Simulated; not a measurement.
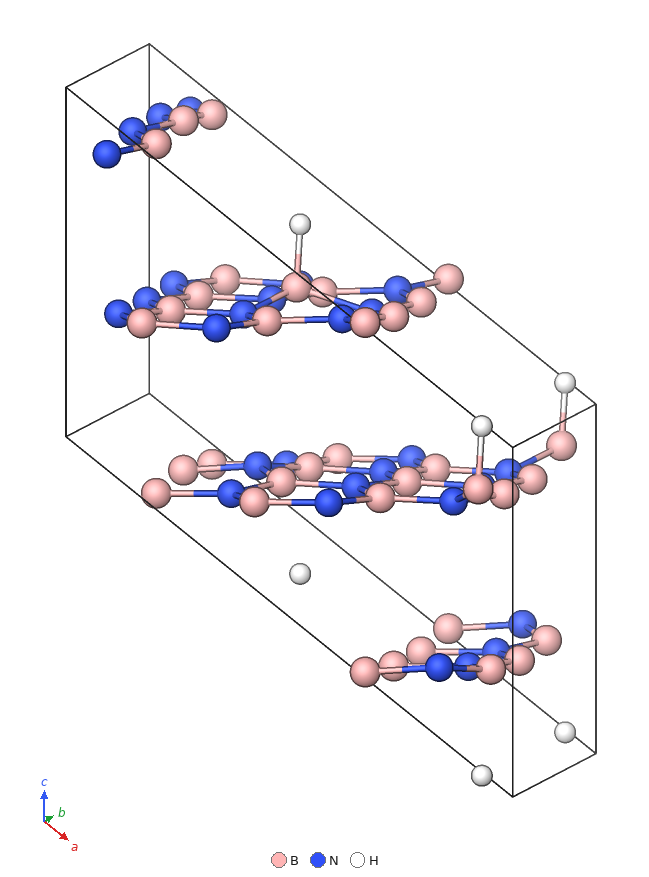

An orthographic ball-and-stick view of the structure, slightly off an axis. The edges of the conventional unit cell are marked.

Size of the cell: a = 10.95 Å, b = 7.52 Å, c = 6.68 Å, α = 90.00°, β = 127.59°, γ = 90.00°.

Treated as bonds: B–H up to 1.45 Å, B–N up to 1.80 Å (cut-off distances).

The composition is B12HN12.

**Identify the Bravais lattice.**

Base-centred monoclinic.

**What does the coordination shell of H look like?**

One B at about 1.2 Å.

**Give the coordination environment of N.**

Each N has three B in a distorted trigonal planar arrangement at about 1.4 to 1.5 Å.

**What is the topology of the bonding, in broad terms?**

The bonds build B12HN12 layers parallel to (10-1).

The starting point was a structure listed in the Materials Project, repeated into a supercell with a point defect put in. The atoms were relaxed in a fixed cell with DFT PBE+D3(BJ), scalar-relativistic, plane waves, PAW.

The PBE+D3(BJ) relaxation behind this (25 atoms in its input) needed 20 s (wall time) on 4 threads of Intel Xeon Platinum 8375C (Ice Lake), with a peak memory of 0.66 GiB. The host was shared, so the time is rough. The program was a development build.
